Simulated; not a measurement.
Given this structure:

```
Zr H
1.0
     3.25408    0.00000    0.00000
     0.00000    3.25408    0.00000
     0.00000    0.00000    4.88533
Zr H
2 2
Direct
  0.00000 0.50000 0.00000
  0.50000 0.00000 0.50000
  0.00000 0.00000 0.75000
  0.00000 0.00000 0.25000
```

Q: Interpret the file: composition, symmetry and coordination.

A: The formula is ZrH. The atoms follow space group P4_2/mmc (No. 131); the Bravais lattice is primitive tetragonal. The cell comprises 2 formula units: 2 Zr, 2 H. Around each Zr lie four H at 2.03 Å. Around each H lie four Zr in a tetrahedral arrangement at 2.03 Å. Some metal-metal contacts may not be counted. The bonds build a three-dimensional framework.

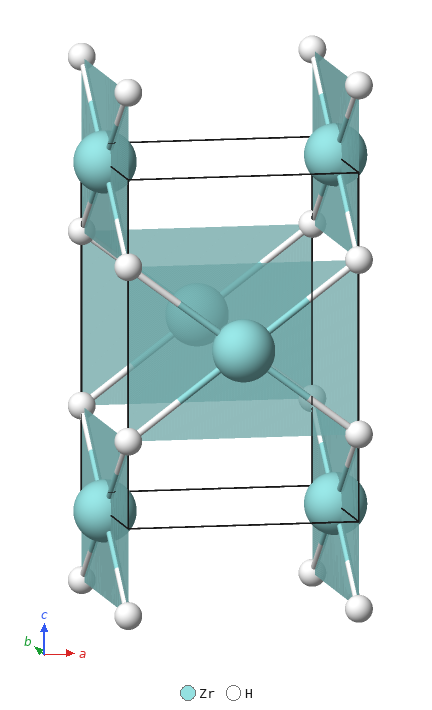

A polyhedral picture of a crystal structure, seen slightly off an axis. The conventional unit cell is outlined; an atom on or near a face, edge or corner is repeated at each equivalent position. Some atoms of the next cells are drawn as well. Colours: zirconium light teal, hydrogen white.

The cell started as a structure based on an entry of the Crystallography Open Database. It was relaxed with DFT PBEsol, scalar-relativistic, plane waves, PAW under a constraint or pressure on the cell, so some stress remains.

Timing: the PBEsol cell relaxation behind this (4 atoms in its input) took 55 s on one thread of Arm Neoverse V2, with a peak memory of 0.5 GiB. Launch command: `dft run input.yaml --threads 1 --pin off --max-ram 2560MiB --backend cpu --events-out ev --progress --plain --runs-dir out`. The host was shared, so the time is rough. The program was a development build.
